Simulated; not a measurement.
GeSe2

```xyz
12
Lattice="6.0699 0.0000 0.0000 0.0000 6.0699 0.0000 0.0000 0.0000 9.6478" Properties=species:S:1:pos:R:3 pbc="T T T"
Ge    0.0000    0.0000    4.8239
Ge    3.0349    3.0349    0.0000
Ge    3.0349    0.0000    2.4119
Ge    0.0000    3.0349    7.2358
Se    4.4536    1.5175    1.2060
Se    1.4187    4.5524    6.0299
Se    1.5175    1.6163    8.4418
Se    4.5524    4.6512    3.6179
Se    1.6163    4.5524    1.2060
Se    4.6512    1.5175    6.0299
Se    1.5175    1.4187    3.6179
Se    4.5524    4.4536    8.4418
```

Space group I-42d; a structure taken from a database or generated by program, which may or may not match a known phase.

Method: DFT PBE, scalar-relativistic, plane waves, PAW.

The density is the valence pseudo-density of a PAW calculation; it isn't the true density close to the nuclei.

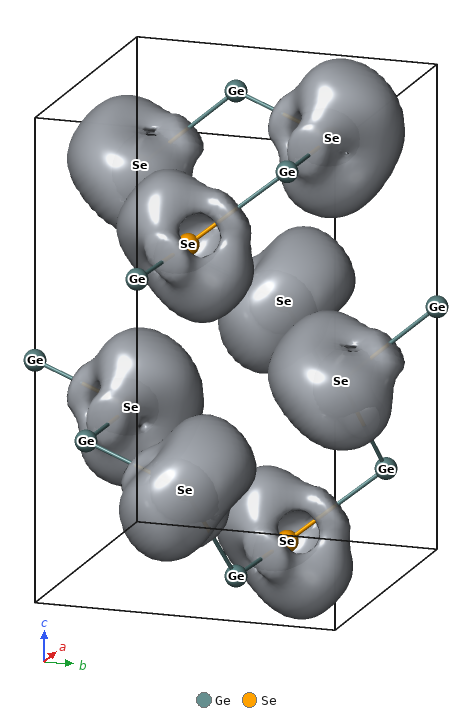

Figure 1. Isosurface of the ELF at 0.7 (grey), seen at an oblique angle. Core shells and regions of very low density are left out. Sticks mark near contacts.

Describe the localisation domains.

The ELF exceeds this value in eight regions on Se in which the atom's valence shell and bonds are merged, counted in one cell of 12 atoms. Regions shared between cells count once. Along the contacts the grid gives the following. Ge–Se (2.40 Å): the ELF is about 0.75 at the midpoint.

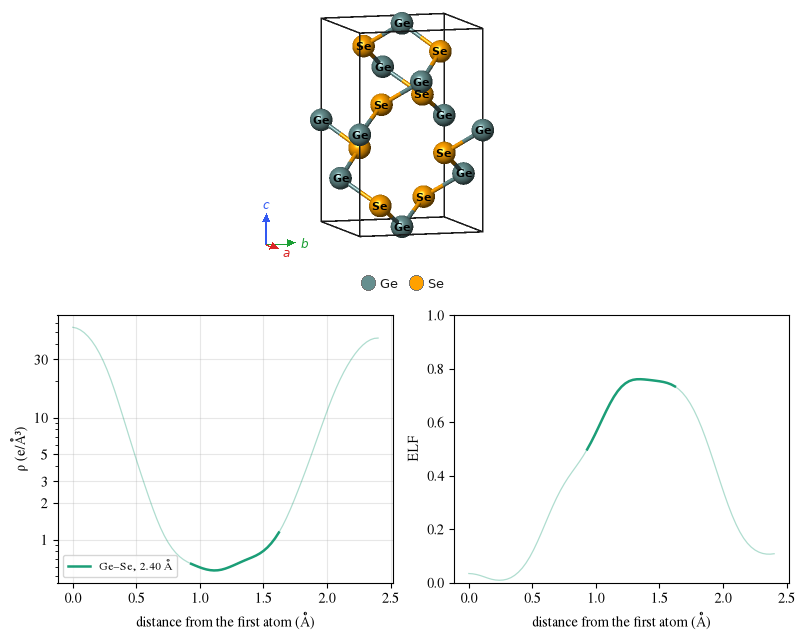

Figure 2. Valence pseudo-density and electron localisation function along straight lines between neighbouring atoms. Thin, pale parts lie inside the atomic spheres. The structure is drawn too.

What can be read from the curves?

Ge–Se (2.40 Å): the density is about 0.58 e/Å³ at the midpoint; the ELF is about 0.75 at the midpoint.

Which way does charge flow, and how much by Bader's partition?

Electrons move from Ge towards Se. Bader charges: Ge +0.91 and Se −0.46 e.

Metal or insulator at this level of theory?

It is gapped, with a Kohn–Sham gap of 1.6 eV at the computed k-points (the band edges may lie off the mesh, which would make the gap smaller).

Cost: the PBE single point behind this (6 atoms in its input) took 1.9 min on one thread of Intel Xeon 6975P-C (Granite Rapids), with a peak memory of 1 GiB. Command: `dft run input.yaml --threads 1 --pin off --max-ram 2560MiB --backend cpu --events-out ev --progress --plain --runs-dir out`. The host was shared, and the program was a development build.
